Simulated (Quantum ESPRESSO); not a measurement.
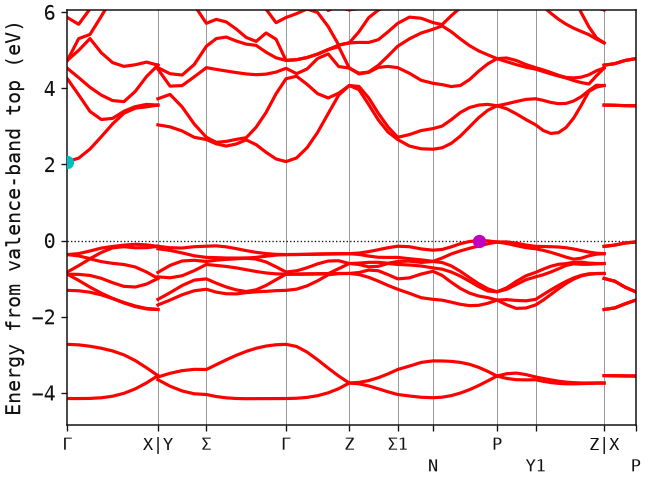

Band structure of Li4NH, space group I4_1/a, 12 atoms in the primitive cell (a = 4.877 Å, c = 9.877 Å (tetragonal axes)). Quantum ESPRESSO 7.5; PBE, PseudoDojo 0.4.1 SR PBE standard, no spin polarisation, no spin-orbit coupling, 8×8×8 k mesh, 1143 eV cutoff. Energies are counted from the top of the valence band. The path has few k points, so lines between them are rough.

The bands leave a gap. The gap along this path is 2.08 eV and indirect, from the valence-band top between N and P to the conduction-band bottom at Γ; the smallest direct gap is 2.44 eV, at Γ. At P the top valence band lies only 0.04 eV lower. The top valence band spans 0.4 eV and the lowest conduction band 2.0 eV. The direct gaps are 4.42 eV at Z, 2.44 eV at Γ and 3.19 eV at Y1.

LDA, GGA and most meta-GGA functionals understate gaps. In reduced coordinates of the cell that was run, X is (0, 0, 0.5), Y is (−0.122, 0.122, 0.5), Σ is (−0.311, 0.311, 0.311), Z is (0.5, 0.5, −0.5), Σ1 is (0.311, 0.689, −0.311), N is (0, 0.5, 0), P is (0.25, 0.25, 0.25) and Y1 is (0.5, 0.5, −0.122).

Cost: the PBE band structure behind this (12 atoms in its input) took 14 min on one thread of AMD EPYC 7R43 (Zen 3). The host was shared with other jobs.
